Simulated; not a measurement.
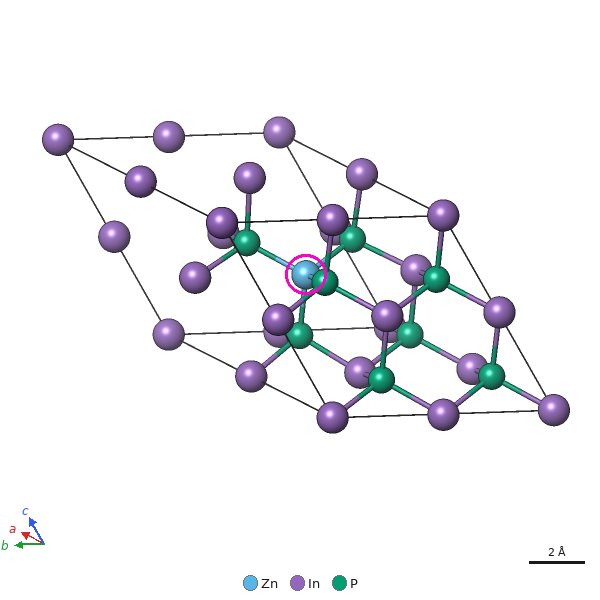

The image is a ball-and-stick drawing of a crystal, viewed from a general direction. Atoms at the boundary of the supercell (the box) are drawn once for each face, edge or corner they touch. The host is InP, in a cell of 16 sites, and the cell is neutral. A ring marks the defect's site.

> How does this supercell depart from the perfect host?

Zinc on an indium site (a substitutional impurity). It is bonded to four P in a tetrahedral arrangement at about 2.5 Å.

The atoms were relaxed in the host's cell with the program, DFT PBE, scalar-relativistic, plane waves, PAW.

Cost: the PBE relaxation behind this took 3.4 min of wall time on 4 threads of Intel Xeon Platinum 8259CL (Skylake/Cascade Lake). Shared machine; development build.
